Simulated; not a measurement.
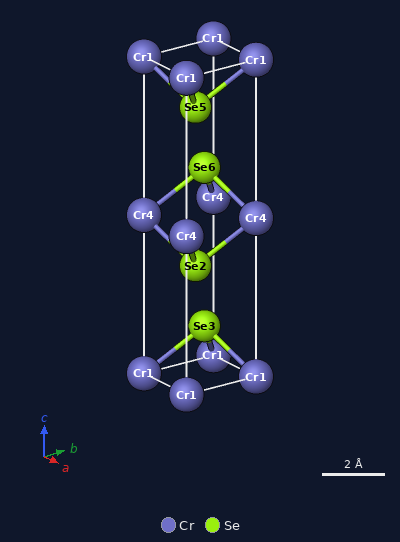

Figure 1. The structure (ball-and-stick view of the cell of the calculation, seen slightly off an axis; atoms are numbered from 1 in the order of the input). Near neighbours in the crystal (not all of them lie inside the picture): Cr has 6 Se at 2.53 Å; Se has 3 Cr at 2.53 Å.

CrSe$_{2}$: band-structure calculation

The run: band-structure calculation of CrSe$_{2}$ (P-3m1, 6 atoms in the cell). Method and program: DFT PBE+U+D3(BJ), scalar-relativistic, plane waves, PAW, Ueff = 3.7 eV on Cr d, spin-polarised.

The structure derives from a Materials Project entry. Figures and captions count atoms from 1; the log counts them from 0 in places.

**Log**
```
Warning: checkpoint.read: spin seed differs: saved 8562aedc5f99…, current 09056c856450…; the loaded state replaces the seed-built initial guess (but the starting_ns of a DFT+U solve that opens without the state's occupation matrices), so the run may converge into the producing seed's basin, or, where the symmetry group that follows from this deck's starting moments and starting_ns does not hold the saved magnetisation, lose that magnetisation at its first build. Where atoms have moved since the state was saved, this difference can also decide whether moments are moved with them. A self-consistent run of this deck without the state starts from its starting moments and, under a DFT+U term, its starting_ns
Cr: projections on atomic orbitals take those of the free atom [Ne] 3s2 3p6 3d5 4s1, of charge +0.00 (hamiltonian.pseudopotentials.projection_atoms); the dataset's partial waves leave at most 7.0e-7 of an orbital's norm unspanned inside its sphere
Se: projections on atomic orbitals take those of the free atom [Ar] 3d10 4s2 4p4, of charge +0.00 (hamiltonian.pseudopotentials.projection_atoms); the dataset's partial waves leave at most 2.3e-6 of an orbital's norm unspanned inside its sphere
scf.n_extra_bands = 27 over 46 filled bands (N_el = 92.0): the run solves 73 bands
Engine: dft, x86_64-unknown-linux-gnu
Pseudopotentials: kind: paw
Pseudopotential: Cr, paw, valence charge 14, recommended cutoff 420 eV (normal), Cr.paw
Pseudopotential: Se, paw, valence charge 16, recommended cutoff 420 eV (normal), Se.paw
Functional definition: PBE
  parameter kappa = 0.804
  parameter beta = 0.06672455060314922
  exchange = pbe_x(kappa = kappa, mu = beta*pi^2/3)
  correlation = pbe_c(beta = beta)
Crystal: 6 atoms, lattice volume = 120.960 Å³
Basis set: ecut = 420 eV, 2327 PW (Γ), exchange–correlation on 50×50×144 points (8 copies of the dense FFT grid, shifted against one another)
Bands: 73, of which v1, the nominal top of the filled ones, is band 46 counted from 1 (45 counted from 0)
Symmetry: 12 space group operations
Space group: P-3m1 (ITA 164), of the structure as read, at distance tolerance 4.9e-5 Å
Magnetic group: BNS 164.90 (UNI 1320), of the structure as read, at distance tolerance 4.9e-5 Å
k-points: 50 of 400
Non-local potential: Cr, projectors of the file, l = 0: 3, l = 1: 2, l = 2: 3, l = 3: 1
Non-local potential: Se, projectors of the file, l = 0: 2, l = 1: 2, l = 2: 3, l = 3: 1
PAW form: soft (Blöchl's): semilocal exchange-correlation on the pseudo side does not see the compensation charge
PAW one-centre angular grid: Cr, 590 points (default); XC on 64 Gauss nodes
PAW one-centre angular grid: Se, 590 points (default); XC on 64 Gauss nodes
Initial density: read from a saved state, or passed on in memory by an earlier SCF of this step, an earlier step, the calling program or the single point that the run made first
Stability of the state it starts from, as read at its close in the collinear treatment: not read negative (Ritz values of 1 − χ₀K, real part plus size of imaginary part, from 0.80 to 1.1, by its mixing steps under the symmetry group of the SCF that read it); its run was given moments
Starting moments: Σ|m| = 7.08 μB on 2 of 6 sites; this step starts from the density that it was given
Initial wavefunctions: pseudopotential atomic-orbital guess
Functional: x = pbe(κ = 0.804, μ = 0.2195149727645171), c = pbe(β = 0.06672455060314922)
the translation (0, 0, 0.5) carries every atom to within crystal.symmetry.tolerance of an atom of its element with the starting moment reversed, but both spin channels are solved: the run starts from a saved state that isn't shown to keep it, or this solve from the single point that its walk made first
iter 1 solved again at ethr=5.35e-8 eV; its pass at ethr=3.10e-3 eV (dr2=4.92e-5 eV) is discarded
SCF iter   1: F=—  HF=-28632.400183 eV  |F-HF|=—  |Δ(HF+E_count)|=         —  Δρ=1.57e-7 (↑9.71e-8 ↓1.57e-7)  dr2=6.58e-11  dr2_m=4.68e-12  M=-0.000 μB ∫|m|=8.973 μB  β_m=0.30  ethr=5.35e-8  ⟨swp⟩=4.8  Hψ=47667  notcnv=0  defer=1
eigensolver tolerance schedule: the retry pair's looser diagonalisation over-reported the residual by 748340.89 of it (diagonalisation noise at an unbounded share of the residual, at the tolerance the schedule requests for it); recorded, not acted on — ethr = c·dr2/N_el stays at c = 1.0e-1
preconditioner: auto → Kerker (q_TF=auto, 2.607 Å⁻¹)  [metal: Δε(μ)=0.002 eV  Ē_g=13.376 eV  σ=0.050 eV  W_gap=0.02  n_scr=38 (ndim 8)  ℏωp=20.3 eV  f_vac=0.014  D(μ)=3.04/eV (n_scr^D=24)]
spin=Collinear: Kerker preconditioning applied to the charge; magnetization (m = ρ↑ − ρ↓) channel mixes plain (no charge-response kernel on spin).
SCF iter   2: F=-28632.400181 eV  HF=-28632.400181 eV  |F-HF|=7.28e-12  |Δ(HF+E_count)|=   1.82e-6  Δρ=5.21e-8 (↑5.21e-8 ↓4.17e-8)  dr2=8.28e-12  dr2_m=7.63e-13  M=-0.000 μB ∫|m|=8.973 μB  ethr=1.00e-12  ⟨swp⟩=7.6  Hψ=26910  notcnv=0
SCF 1 converged in 2 iterations: F = -28632.400181 eV  dr2 = 8.28e-12
  greatest PAW one-centre occupation: 1.000 electrons in one spin orbital (limit 2), on the Se atom at site 5 (counted from 0), in its partial waves of l = 2
NSCF: frozen V_eff on 129 k-points
the translation (0, 0, 0.5) carries every atom to within crystal.symmetry.tolerance of an atom of its element with the starting moment reversed, but both spin channels are solved: the SCF whose density it solves on was not solved under it
NSCF: frozen V_eff on 146 k-points
the translation (0, 0, 0.5) carries every atom to within crystal.symmetry.tolerance of an atom of its element with the starting moment reversed, but both spin channels are solved: the SCF whose density it solves on was not solved under it
WARN: this result may not be the lowest state: it starts from a saved state, and a run that led to that state saw a lower one. See that run's warnings
SCF converged after 2 iterations
Magnetization: -0.0000 μB (46.0000 up, 46.0000 down)
Absolute magnetization: 8.8923 μB (∫|ρ↑−ρ↓|, with the PAW one-centre terms)
Spin contamination: 3.8626 ħ² per cell (⟨S²⟩ above its minimum at these occupations)
Per-site moments (μB) at R_I (Å): [(3.2213896789842953, 1.0454591152099157), (0.31036296661450363, 1.0454591111497238), (-0.3103629848900348, 1.0454591152099157), (-3.2213897334271393, 1.0454591111497236), (-0.31036298489003467, 1.045459115209916), (0.31036296661450313, 1.0454591111497236)]
Free energy (F): -28632.400181 eV
Harris-Foulkes:  -28632.400181 eV  (|F-HF|=7.28e-12)
Internal energy: -28632.396378 eV  (E = F + TS)
E sigma→0 (E₀):  -28632.398280 eV
Entropy (-TS):   -0.003803 eV (-0.634 meV/atom)
Fermi energy:    9.971677 eV
--- Per-component energies (eV) ---
  E_band       = -1921.133045
  E_kinetic    = 1157.191748
  E_local      = -12410.472963  (includes V_loc(G=0)·N_el)
  E_nonlocal   = -2214.677401
  E_hartree    = 5958.273499
  E_xc         = -693.881027
  E_vxc        = -745.855534  (∫ρ·V_xc dr)
  E_hubbard    = 3.832918  (on-site DFT+U / exact-exchange correction)
  E_vhub       = -10.123662  (the Hubbard potential's part of the band-sum identity)
  E_paw        = -10042.906219  (= ΣΔE_a)
  E_vpaw       = 386.259198  (= ΣTr[D̂ρ^β])
  E_aug_tail   = -0.001671  (compensation charges beyond the density's cutoff)
  E_ewald      = -10387.006689
  E_disp       = -2.748573  (pairwise vdW)
  E_smearing   = -0.003803  (= −TS)
  E_closure    = -0.000000  (closes the sum)
  Σ components = -28632.400181   (vs F -28632.400181, Δ=0.00e0)
--- Forces (eV/Å), atoms counted from 1 ---
  atom   1  Cr     0.00000000    -0.00000000     0.00000000
  atom   2  Se     0.00000000    -0.00000000    -0.00031540
  atom   3  Se    -0.00000000     0.00000000     0.00031537
  atom   4  Cr    -0.00000000     0.00000000     0.00000000
  atom   5  Se     0.00000000    -0.00000000    -0.00031537
  atom   6  Se    -0.00000000     0.00000000     0.00031540
  max |Σ_I F_I| component: 4.05e-18 eV/Å
--- Stress (GPa, compression-positive) ---
        0.013211       0.000000      -0.000000
       -0.000000       0.013211      -0.000000
        0.000000      -0.000000      -0.007261
  P = ⅓ Tr σ = 0.0064 GPa (0.064 kbar)
--- Band table (eV; the first three rows and the last of 100) ---
  k-point 0 ↑: bands = ["-62.2707", "-58.8286", "-37.1972", "-37.1971", "-37.1905", "-37.1905", "-37.1905", "-37.1905", "-37.1633", "-37.1633", "-37.1628", "-37.1628", "-37.1427", "-37.1425", "-37.1357", "-37.1357", "-37.1355", "-37.1355", "-37.1029", "-37.1029", "-37.1025", "-37.1025", "-33.6405", "-33.6316", "-33.6316", "-30.2520", "-30.2373", "-30.2373", "-3.9671", "-3.0403", "-3.0200", "-1.6268", "4.5925", "6.5561", "6.5561", "6.8507", "7.7284", "7.7284", "8.0288", "8.5200", "8.5200", "9.1198", "9.9534", "9.9534", "10.6495", "10.6495", "11.7161", "12.5080", "12.5080", "13.6348", "13.6348", "14.0441", "14.8444", "14.8444", "15.1938", "16.3067", "16.3193", "18.0127", "18.4485", "18.4485", "19.0908", "19.0908", "20.4232", "20.4232", "20.9289", "20.9510", "22.1581", "22.6481", "22.6481", "22.8852", "22.8852", "23.6362", "23.6362"]
  k-point 1 ↑: bands = ["-62.2708", "-58.8286", "-37.1972", "-37.1971", "-37.1905", "-37.1905", "-37.1905", "-37.1905", "-37.1633", "-37.1633", "-37.1628", "-37.1628", "-37.1427", "-37.1425", "-37.1357", "-37.1357", "-37.1355", "-37.1355", "-37.1029", "-37.1029", "-37.1025", "-37.1025", "-33.6405", "-33.6316", "-33.6316", "-30.2520", "-30.2373", "-30.2373", "-3.9095", "-3.4067", "-2.5997", "-1.7540", "4.7786", "6.4067", "6.5565", "6.5565", "7.7286", "7.7286", "8.1458", "8.5117", "8.5117", "9.5518", "10.0097", "10.0097", "10.5800", "10.5800", "11.3314", "12.5506", "12.5506", "13.6264", "13.6264", "14.0388", "14.8133", "14.8133", "15.3059", "16.0858", "16.6373", "17.9615", "18.5194", "18.5194", "19.0330", "19.0330", "20.5991", "20.5991", "20.8850", "21.4035", "21.9536", "21.9536", "21.9918", "23.1115", "23.1115", "23.3262", "24.2866"]
  k-point 2 ↑: bands = ["-62.2708", "-58.8286", "-37.1972", "-37.1971", "-37.1905", "-37.1905", "-37.1905", "-37.1905", "-37.1633", "-37.1633", "-37.1628", "-37.1628", "-37.1427", "-37.1425", "-37.1357", "-37.1357", "-37.1355", "-37.1355", "-37.1029", "-37.1029", "-37.1025", "-37.1025", "-33.6405", "-33.6316", "-33.6316", "-30.2520", "-30.2373", "-30.2373", "-3.7933", "-3.6327", "-2.2801", "-1.9793", "5.0637", "5.9448", "6.5570", "6.5570", "7.7288", "7.7288", "8.1956", "8.5037", "8.5037", "10.0815", "10.0815", "10.4405", "10.4862", "10.4958", "10.4958", "12.5934", "12.5934", "13.6171", "13.6171", "14.0331", "14.7823", "14.7823", "15.5407", "15.7512", "17.1089", "17.7036", "18.6050", "18.6050", "18.9620", "18.9620", "21.0011", "21.0011", "21.2673", "21.2673", "21.3647", "21.5527", "22.0331", "22.2051", "23.6644", "23.6644", "23.9699"]
  k-point 49 ↓: bands = ["-62.2693", "-58.8277", "-37.1966", "-37.1966", "-37.1911", "-37.1910", "-37.1907", "-37.1904", "-37.1627", "-37.1624", "-37.1623", "-37.1622", "-37.1419", "-37.1419", "-37.1363", "-37.1360", "-37.1355", "-37.1354", "-37.1022", "-37.1018", "-37.1017", "-37.1016", "-33.6462", "-33.6426", "-33.6358", "-30.2542", "-30.2499", "-30.2466", "-2.2454", "-2.1460", "-1.9025", "-1.8361", "5.3672", "5.3956", "5.8133", "5.8218", "6.1207", "6.3613", "7.5741", "7.6813", "7.8882", "7.9317", "8.0298", "8.2462", "8.2642", "9.1998", "9.6085", "11.8400", "11.9123", "14.1089", "14.1894", "14.3878", "14.6137", "14.7721", "16.8168", "17.4407", "18.7878", "18.8217", "19.1838", "19.1892", "19.5546", "19.6784", "20.9345", "21.1599", "21.3423", "21.5890", "22.2402", "22.3615", "24.1696", "24.3069", "24.8319", "24.8431", "25.7318"]
Occupation matrices written to [file]
--- Löwdin populations: 6 sites ---
  site symbol       q [e]    m [muB]
     0     Cr     13.3353     3.6736
     1     Se     16.2550     0.5062
     2     Se     16.2550    -0.5062
     3     Cr     13.3353    -3.6736
     4     Se     16.2550    -0.5062
     5     Se     16.2550     0.5062
  spilling = 0.003364 (of n_electrons = 92.000000)
--- Bader charges: 6 sites ---
  site symbol  charge [e]  shift [e]    m [muB]
     0     Cr      1.0724     0.0011     3.4507
     1     Se     -0.5362     0.0006     0.3496
     2     Se     -0.5362     0.0006    -0.3496
     3     Cr      1.0724     0.0011    -3.4507
     4     Se     -0.5362     0.0006    -0.3496
     5     Se     -0.5362     0.0006     0.3496
  estimated error of the sums over rays = 4.8e-4 e
--- Occupation matrices: 2 shells (run DFT+U table (all-electron-ortho-atomic); ε = 3.21e-5) ---
  Cr0 d_3D: site group D3d (-3m)
  Cr0 d_3D up     Tr n = 4.2063  λ = 0.647 0.647 0.967 0.972 0.972  [2× xz 0.33 (Eg 1.00) Eg(1.00) | z2 1.00 (T2g 1.00) A1g(1.00) | 2× x2-y2 0.33 (T2g 1.00) Eg(1.00)]
  Cr0 d_3D dn     Tr n = 0.6017  λ = 0.047 0.054 0.054 0.224 0.224  [z2 1.00 (T2g 1.00) A1g(1.00) | 2× x2-y2 0.33 (T2g 1.00) Eg(1.00) | 2× xz 0.33 (Eg 1.00) Eg(1.00)]
  Cr3 d_3D: site group D3d (-3m)
  Cr3 d_3D up     Tr n = 0.6017  λ = 0.047 0.054 0.054 0.224 0.224  [z2 1.00 (T2g 1.00) A1g(1.00) | 2× x2-y2 0.33 (T2g 1.00) Eg(1.00) | 2× xz 0.33 (Eg 1.00) Eg(1.00)]
  Cr3 d_3D dn     Tr n = 4.2063  λ = 0.647 0.647 0.967 0.972 0.972  [2× xz 0.33 (Eg 1.00) Eg(1.00) | z2 1.00 (T2g 1.00) A1g(1.00) | 2× x2-y2 0.33 (T2g 1.00) Eg(1.00)]
  Tr n, λ and their labels are of the run-group-symmetrised matrices; stabiliser: 24 of 48 elements of G0×{1,Θ} (closed), max defect 4.7e-8 at τ = 6.8e-6
```

**File bader_charges.tsv**
```
# site	symbol	x_ang	y_ang	z_ang	partial_charge_e	electrons	volume_ang3	relative_density_drop	shared_charge_e	partial_wave_shift_e	spin_moment_mub
# quadrature_error_electrons = 4.8e-4
0	Cr	0.0000	0.0000	0.0000	1.07241	22.92759	11.25	-	1.07241	0.00110	3.45073
1	Se	1.8276	1.0551	3.8237	-0.53620	34.53620	24.62	-	-0.53620	0.00055	0.34964
2	Se	0.0000	2.1103	1.4036	-0.53620	34.53620	24.62	-	-0.53620	0.00055	-0.34964
3	Cr	0.0000	0.0000	5.2273	1.07241	22.92759	11.25	-	1.07241	0.00110	-3.45073
4	Se	1.8276	1.0551	9.0510	-0.53621	34.53621	24.62	-	-0.53621	0.00055	-0.34964
5	Se	0.0000	2.1103	6.6309	-0.53621	34.53621	24.62	-	-0.53621	0.00055	0.34964
```

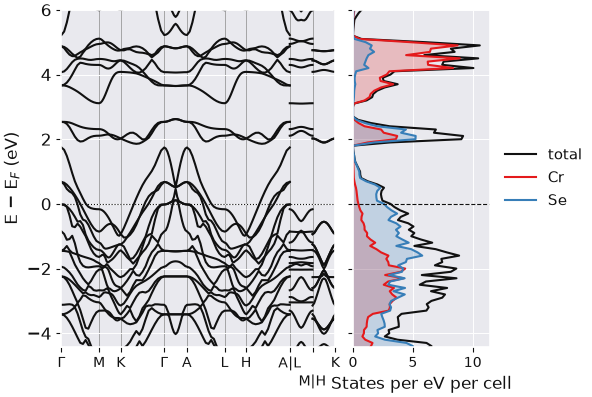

Figure 2. Band structure along Γ–M–K–Γ–A–L–H–A|L–M|H–K and density of states (projected on Löwdin-orthogonalised atomic shells), with energies from the Fermi level. Bands cross the Fermi level: a metal at this level of theory.

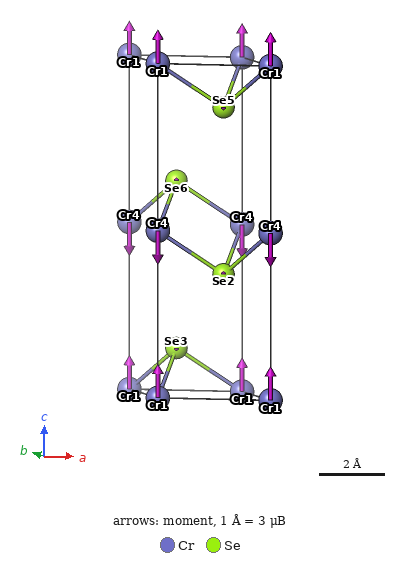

Figure 3. Magnetic moments of the sites as pink arrows (ball-and-stick view of the cell of the calculation, seen at an oblique angle; atoms are numbered from 1 in the order of the input); small moments hardly show. The run is collinear, so the axis drawn is arbitrary. Site moments: Cr4 (−3.22 μB); Cr1 (3.22 μB); Se3, Se5 (−0.31 μB); Se2, Se6 (0.31 μB). They are counted near the atoms and needn't add up to the moment of the cell.

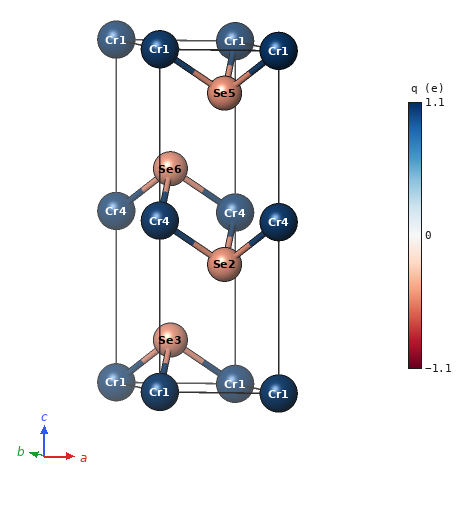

Figure 4. Bader charges, as the colour of each atom (ball-and-stick view of the cell of the calculation, seen at an oblique angle; atoms are numbered from 1 in the order of the input). By element: Cr +1.07 and Se −0.54 e.

The run was set up as follows.

**Input file**
```yaml
crystal:
  lattice:
    - [3.6551118087, 0.0, 0.0]
    - [-1.8275559043, 3.16541968, 0.0]
    - [0.0, 0.0, 10.4546270136]
  atoms:
    - { symbol: Cr, position: [0.0, 0.0, 0.0], spin: 3.54 }
    - { symbol: Se, position: [0.6666666667, 0.3333333333, 0.3657421411] }
    - { symbol: Se, position: [0.3333333333, 0.6666666667, 0.1342578606] }
    - { symbol: Cr, position: [0.0, 0.0, 0.5], spin: -3.54 }
    - { symbol: Se, position: [0.6666666667, 0.3333333333, 0.8657421394] }
    - { symbol: Se, position: [0.3333333333, 0.6666666667, 0.6342578589] }
basis:
  ecutwfc: 420
  ecutrho_ratio: 4
kpoints:
  mp_grid: { grid: [10, 10, 4] }
  band_path:
    path:
      - [[0.0, 0.0, 0.0], [0.5, 0.0, 0.0], [0.33333333, 0.33333333, 0.0], [0.0, 0.0, 0.0], [0.0, 0.0, 1.0], [0.5, 0.0, 1.0], [0.33333333, 0.33333333, 1.0], [0.0, 0.0, 1.0]]
      - [[0.5, 0.0, 1.0], [0.5, 0.0, 0.0]]
      - [[0.33333333, 0.33333333, 1.0], [0.33333333, 0.33333333, 0.0]]
    npoints: 14
hamiltonian:
  xc: pbe
  hubbard: { sites: [{ species: Cr, l: d, u_eff: 3.7 }] }
  dispersion: d3bj
scf:
  occupations: { method: gaussian, width: 0.05 }
  lower_state_search: "off"
  n_extra_bands: 27
output:
  forces: true
  stress: true
  eigenvalues: true
  populations: true
  hubbard: { sites: [{ species: Cr, l: d }] }
  dos: { projected: true, de: 0.02, nscf_kmesh: { grid: [15, 15, 6] } }
  bader: true
magnetization:
  spin_polarized: true
checkpoint:
  read: start.run
  write: ck
  compress: false
  write_wavefunctions: false
  write_every: 100000
```

Launch command:
```bash
dft run input.yaml --threads 4 --pin off --max-ram 10240MiB --backend cpu --events-out ev --progress --plain --runs-dir out
```

**Results in brief**

| quantity | value |
| --- | --- |
| outcome | converged |
| space group (tolerance 0.01 Å) | P-3m1 (164) |
| electrons treated | 92 |
| free energy | −28632.4002 eV |
| Fermi energy | 9.972 eV |
| gap on the k-point mesh | none (metallic) |
| net moment of the cell | 0.00 μB |
| integrated absolute moment | 8.89 μB |
| pressure | 0.01 GPa |
| largest force (length of the vector) | under 0.001 eV/Å |
| hardware | 4 threads of Intel Xeon @ 2.70GHz, 189 GiB of memory available, shared host |
| wall time | 79 s (CPU time 5 min) |
| peak memory | 2.1 GiB |

**Remarks**

The program warns: no lower state was ruled out. A lower state was found for this cell.
